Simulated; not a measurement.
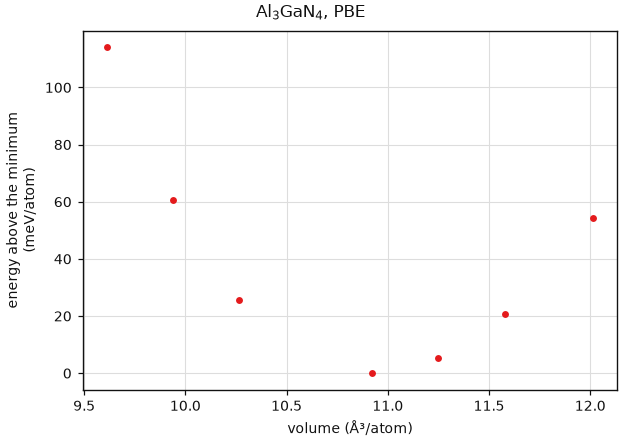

The picture above shows the energy above the minimum against volume for Al₃GaN₄, space group Pm (No. 6).

Cell as given: a = 5.083 Å, b = 3.151 Å, c = 5.455 Å, α = 90.00°, β = 90.04°, γ = 90.00°; 8 atoms.

Method: third-order Birch-Murnaghan fit to density functional energies at scaled volumes of the given relaxed cell, shape and atoms relaxed at each volume (as far as symmetry leaves them free); energies count from the fitted minimum; plane waves with PAW datasets, Γ-centred k mesh. Level: PBE, no spin polarisation.

- wave cutoff: 420 eV
- k mesh: 6×8×4
- occupations: Gaussian
- smearing width: 0.02 eV

The point at volume 10.595 Å³/atom is left out of the plot. What does the calculation give there?

```
volume (Å³/atom)  energy above the minimum (meV/atom)
          10.595                                  6.1
```

Cost: 8 of the runs behind this (inputs of 8 atoms) needed 40 to 79 s of wall time each (median 65 s), on 2 to 4 threads of Arm Neoverse V1 or Intel Xeon at 2.5 GHz (Skylake/Cascade Lake). The hosts were shared, and the program was a development build.
